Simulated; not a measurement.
Cell and atoms:

```
Zn Se S
1.0
     3.71382    0.00000    0.00000
     0.00000    3.71382    0.00000
     0.00000    0.00000    5.24601
Zn Se S
2 1 1
Direct
  0.00000 0.50000 0.76306
  0.50000 0.00000 0.23694
  0.50000 0.50000 0.50000
  0.00000 0.00000 0.00000
```

### Give a crystallographic description of this input.

Its composition is Zn₂SeS. It belongs to space group P-4m2 (No. 115) and has a primitive tetragonal lattice. One cell contains 2 Zn, 1 Se, 1 S, 4 atoms in all. Zn is linked to two Se and two S in a tetrahedral arrangement (2.31 Å to Se, 2.23 Å to S). About every Se there are four Zn in a tetrahedral arrangement at 2.31 Å. The neighbours of S are four Zn in a tetrahedral arrangement at 2.23 Å. The bonds build a three-dimensional framework.

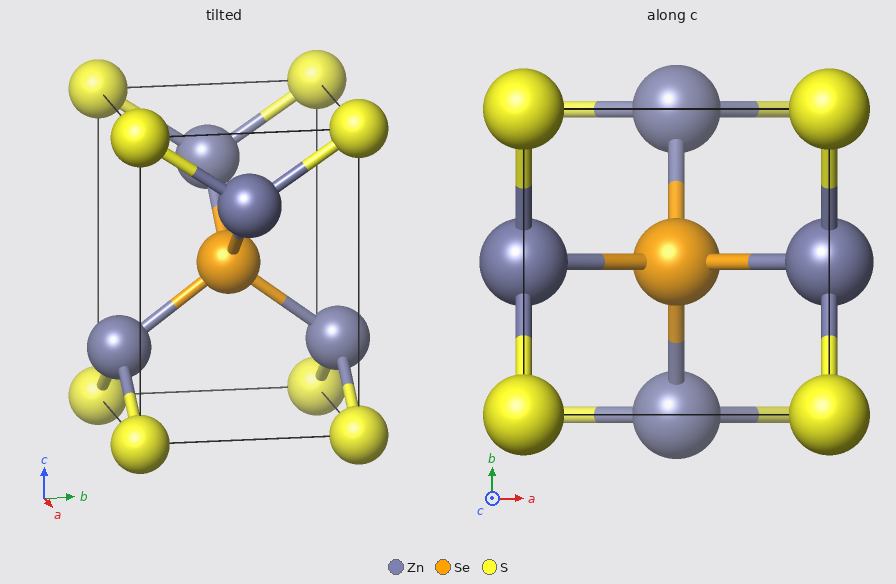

This ball-and-stick model is shown slightly off an axis and along the c axis. The wireframe shows the conventional unit cell. Colours: zinc blue, selenium orange, sulfur yellow.

The structure comes from a structure listed in the Materials Project. The cell was then strained or its atoms displaced on purpose. An electronic-structure calculation with the program was run on it.

At this level of theory the cell isn't at rest (compressed, at 18 GPa), so its distances can differ from those at equilibrium, the more so the softer the solid.

The PBE single point behind this (4 atoms in its input) needed 14 s on one thread (processor not recorded). Command: `dft run input.yaml --threads 1 --pin off --max-ram 1228MiB --backend cpu --events-out ev --progress --plain --runs-dir out`. The program was a development build.
